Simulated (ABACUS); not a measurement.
## A series of single points on GaP

System: GaP (2 atoms in the cell).
Method: Kohn-Sham DFT of a periodic cell, HLE16, SPMS ONCV 1.0 PBE, no spin polarisation (ABACUS 3.10.1).

The 7 runs differ only in the geometry, by an even scaling of the cell at fixed fractional positions. The structure derives from an entry of the Crystallography Open Database.

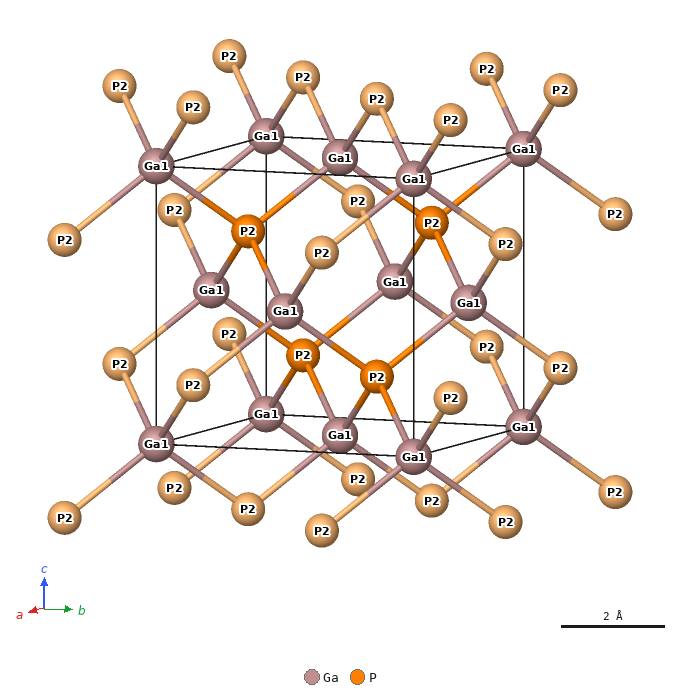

Figure 1. The structure of run 4 (ball-and-stick view of the cell 4 times as large as that of the calculation, set on its symmetry axes, seen slightly off an axis; neighbours outside the cell are drawn fainter; atoms are numbered from 1 in the order of the input).

### The input of run 4
```
INPUT_PARAMETERS
suffix              GaP
calculation         scf
basis_type          pw
pseudo_dir          ./
symmetry            1
dft_functional      GGA_XC_HLE16
ecutwfc             81
pseudo_rcut         10
nspin               1
nbands              13
ks_solver           dav
smearing_method     fd
smearing_sigma      0.00367493
scf_thr             1e-08
scf_nmax            100
mixing_type         broyden
mixing_beta         0.7
cal_force           1
cal_stress          1
kpar                4
```

### File STRU of run 4
```
ATOMIC_SPECIES
Ga 69.7230 31_Ga_13_1.9_2.4_pbe_n_v1.0.upf
P 30.9738 15_P_5_1.8_1.9_pbe_n_v1.0.upf

LATTICE_CONSTANT
1.8897261246

LATTICE_VECTORS
0.0000000000 2.7252500000 2.7252500000
2.7252500000 0.0000000000 2.7252500000
2.7252500000 2.7252500000 0.0000000000

ATOMIC_POSITIONS
Direct

Ga
0.0
1
0.0000000000 0.0000000000 0.0000000000 1 1 1

P
0.0
1
0.7500000000 0.7500000000 0.7500000000 1 1 1
```

### File KPT of run 4
```
K_POINTS
0
Gamma
6 6 6 0 0 0
```

Command:
```bash
OMP_NUM_THREADS=1 mpirun -np 4 abacus > log
```

Run 5 differs from it as follows:
```diff
-0.0000000000 2.7252500000 2.7252500000
-2.7252500000 0.0000000000 2.7252500000
-2.7252500000 2.7252500000 0.0000000000
+0.0000000000 2.7432985392 2.7432985392
+2.7432985392 0.0000000000 2.7432985392
+2.7432985392 2.7432985392 0.0000000000
```

### Results, with one run withheld

```csv
run,volume per atom (Å³),"free energy per atom, from the lowest run given (meV)",pressure (GPa),gap on the mesh (eV)
1,19.026,0.00,−2.73,2.56
2,19.431,9.15,−4.51,2.50
3,19.836,22.58,−6.10,2.44
4,20.240,39.80,−7.54,2.38
5,20.645,?,?,?
6,21.050,84.01,−9.92,2.11
7,21.455,110.25,−10.89,1.94
```

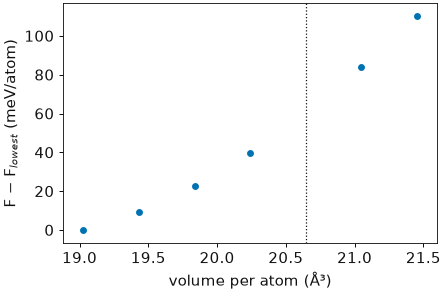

Figure 2. Free energy per atom of the runs given; the dotted line marks run 5.

Fit the runs given and predict run 5.

A cubic polynomial in V^(−2/3) (the Birch–Murnaghan form), fitted to the 6 runs given, misses them by at most 0.01 meV per atom. With x = V^(−2/3) − 0.13508 Å⁻², it reads F = 35.319 − 10038 x + 6.2193e+05 x² + 1.2865e+06 x³ (meV per atom). At run 5 it gives 60.41 meV per atom, and the run itself gives 60.41. The slope of the fit gives a pressure −dF/dV of −8.77 GPa there, and the run prints −8.80 GPa. The fit has no minimum inside this range. The gap on the mesh goes, without turning, from 2.56 eV in run 1 to 1.94 eV in run 7; run 5 has 2.28 eV. These are gaps of this functional on this mesh, which can miss the band edges; they aren't the measured gap.

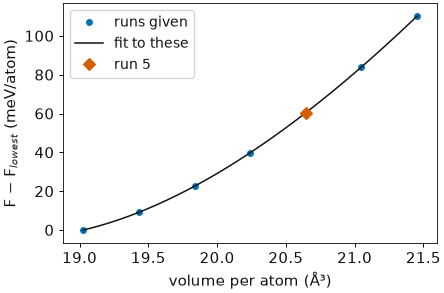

Figure 3. The fit and the withheld run.

### Some lines of the output (run 5)
```
[...]
 E_Fermi        0.3847951988         5.2354072668
 E_Fermi        0.4491674907         6.1112372300
 E_Fermi        0.4521681595         6.1520634229
 E_Fermi        0.4684154901         6.3731196974
 E_Fermi        0.4712211510         6.4112926722
 E_Fermi        0.4722364857         6.4251070089
 E_Fermi        0.4724651661         6.4282183659
 E_Fermi        0.4724148434         6.4275336897
 E_KS(sigma->0) -172.4917777841      -2346.8710360141
 E_Fermi        0.4724577415         6.4281173489
 final etot is -2346.871036 eV
 EFERMI = 6.4281173489 eV
 TOTAL-PRESSURE: -88.005434 KBAR
 !FINAL_ETOT_IS -2346.8710360140698867 eV
```

Timing: 7 timed runs behind this (HLE16 equation of state; inputs of 2 atoms) took 3.3 to 3.8 s of wall time each (median 3.6 s), on 4 MPI ranks of Intel Xeon 6975P-C (Granite Rapids). The hosts were shared with other jobs.
